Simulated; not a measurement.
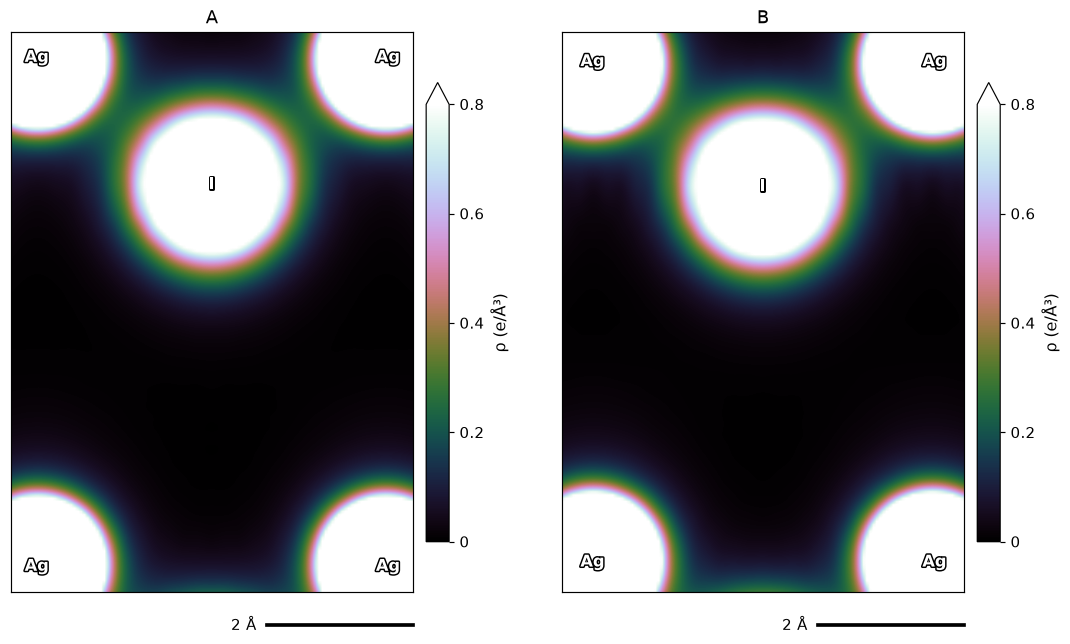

AgI. The valence electron density of two cells that differ in size and shape, on the (110) plane of each (indices in the axes of the calculation cell), at one length scale and on one colour scale: A has 40.3 Å³ an atom and B 37.5.

Computed with DFT PBE, scalar-relativistic, plane waves, PAW.

The larger cell:

```
Ag I
1.0
    -2.46540    2.46540    3.31693
     2.46540   -2.46540    3.31693
     2.46540    2.46540   -3.31693
Ag I
1 1
Direct
  0.25000 0.75000 0.50000
  0.00000 0.00000 0.00000
```

The smaller cell: a = 4.685 Å, b = 4.685 Å, c = 4.685 Å, α = 117.67°, β = 117.67°, γ = 94.09°.

**What changes from the larger cell to the smaller?**

From the larger cell to the smaller, Ag–I goes from 2.97 to 2.90 Å, and the density at its midpoint from 0.26 to 0.29 e/Å³; the pressure goes from −2.0 to −0.8 GPa.

Timing: of two timed runs behind this (PBE single point; inputs of 2 atoms), the shorter needed 5.2 s of wall time and the longer 5.7 s, on one thread of Intel Xeon 6975P-C (Granite Rapids). The hosts were shared with other jobs. The program was a development build.
